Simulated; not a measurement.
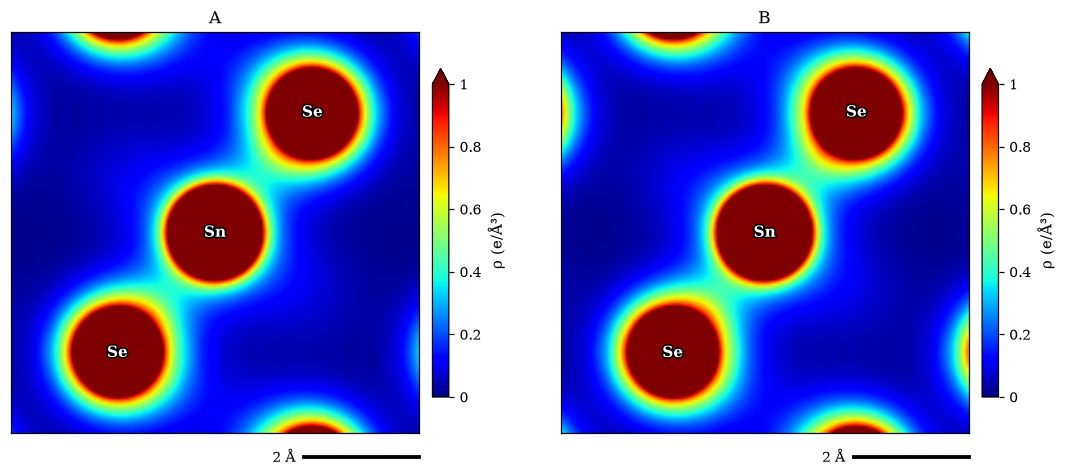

SnSe$_{2}$. The valence charge density (pseudo) of two cells that differ in size and shape, on the (110) plane of each (indices in the axes of the calculation cell), at one length scale and on one colour scale; one has 22.9 and the other 24.2 Å³ an atom.

Computed with DFT PBE+D3(BJ), scalar-relativistic, plane waves, PAW.

The density is the valence pseudo-density of a PAW calculation; it isn't the true density close to the nuclei.

The larger cell:

```xyz
3
Lattice="3.6211 0.0000 0.0000 -1.8105 3.1360 0.0000 0.0000 0.0000 6.3981" Properties=species:S:1:pos:R:3 pbc="T T T"
Sn    0.0000    0.0000    0.0000
Se    0.0000    2.0906    1.6963
Se    1.8106    1.0453    4.7018
```

The smaller cell: a = 3.624 Å, b = 3.624 Å, c = 6.027 Å, α = 90.00°, β = 90.00°, γ = 120.00°.

Q: Which panel shows the smaller cell, and what does the compression change?

A: Panel B is the smaller cell, by 6 % in volume. From the larger cell to the smaller, the shortest Sn–Se contact goes from 2.69 to 2.63 Å, and the density at its midpoint from 0.4 to 0.44 e/Å³; the pressure goes from 4.1 to 10 GPa; the Kohn–Sham gap goes from metallic to 0.45 eV.

Run times: of two timed runs behind this (PBE+D3(BJ) single point; inputs of 3 atoms), the shorter took 6.4 s of wall time and the longer 7.1 s, on one thread of Intel Xeon 6975P-C (Granite Rapids). Launch command: `dft run input.yaml --threads 1 --pin off --max-ram 2048MiB --backend cpu --events-out ev --progress --plain --runs-dir out`. The hosts were shared, and the program was a development build.
